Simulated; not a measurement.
# KNbO3: the cost of one run

Program: an electronic-structure code. Level of theory: DFT PBE, scalar-relativistic, plane waves, PAW. These are calculated values, not measurements.

1 further run of the same task is left out (it didn't finish).

### Step 1. Starting point

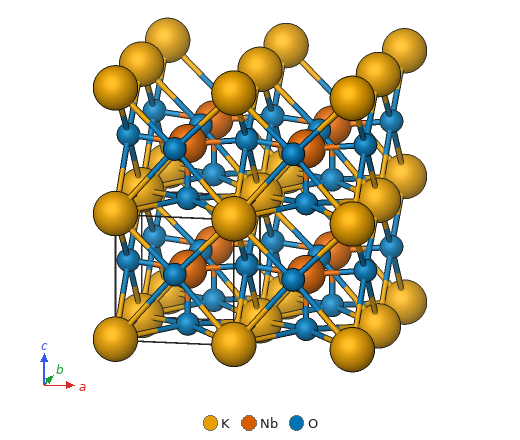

The starting structure, seen slightly off an axis (potassium amber, niobium orange, oxygen blue). 2×2×2 cells are drawn. Atoms on the faces are drawn again on the opposite ones.

Structure file:

```xyz
5
Lattice="3.9927 0.0000 0.0000 0.0000 3.9927 0.0000 0.0000 0.0000 4.2235" Properties=species:S:1:pos:R:3 pbc="T T T"
K     0.0000    0.0000    0.0360
Nb    1.9963    1.9963    2.0735
O     1.9963    1.9963    0.2400
O     1.9963    0.0000    2.2928
O     0.0000    1.9963    2.2928
```

This cell was relaxed beforehand with the same method: volume 13.47 Å³/atom, gap on the mesh 1.60 eV.

### Step 2. Back to the database's cell

input.yaml

```yaml
crystal:
  lattice:
    - [3.996, 0.0, 0.0]
    - [0.0, 3.996, 0.0]
    - [0.0, 0.0, 4.063]
  atoms:
    - { symbol: K, position: [0.0, 0.0, 0.018] }
    - { symbol: Nb, position: [0.5, 0.5, 0.5] }
    - { symbol: O, position: [0.5, 0.5, 0.044] }
    - { symbol: O, position: [0.5, 0.0, 0.54] }
    - { symbol: O, position: [0.0, 0.5, 0.54] }
basis:
  ecutwfc: 420
kpoints:
  mp_grid: { grid: [8, 8, 8] }
hamiltonian:
  xc: pbe
scf:
  occupations: { method: gaussian, width: 0.02 }
output:
  forces: true
  stress: true
  eigenvalues: true
  populations: true
```

Started as:

```sh
dft run input.yaml --threads 1 --pin off --max-ram 2560MiB --backend cpu --events-out ev --progress --plain --runs-dir out
```

**Question.** How long does this run take on 1 thread of Arm Neoverse V1, shared host, and how much memory does it need?

About 15 s, with a peak of 0.4 GiB.
